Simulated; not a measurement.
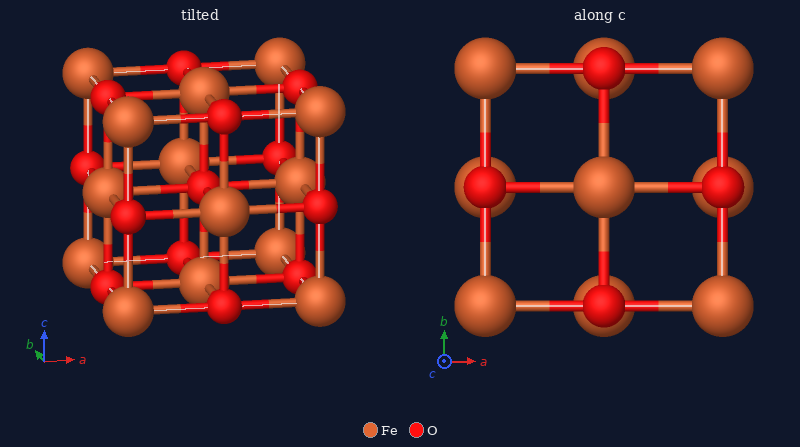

We look at a ball-and-stick model of the crystal slightly off an axis and along the c axis. Atoms at the boundary of the conventional unit cell (the box) are drawn once for each face, edge or corner they touch.

Formula?

FeO. The cell holds 4 Fe, 4 O, counting shared atoms by their share.

Describe the environment of the O atoms.

Each O has six Fe in an octahedral arrangement.

Describe the bonded network.

The bonds build a three-dimensional framework.

The structure was taken from a structure as deposited in the Crystallography Open Database. Earlier steps of the study, as a rule a relaxation of our own, may have changed the cell and positions, so they can lie some per cent off the listed ones. It was the input of a calculation with the program.

Time and hardware: the PBE single point behind this (4 atoms in its input) took 11 s of wall time on 4 threads of Arm Neoverse V2, with a peak memory of 0.59 GiB. The host was shared with other jobs. The program was a development build.
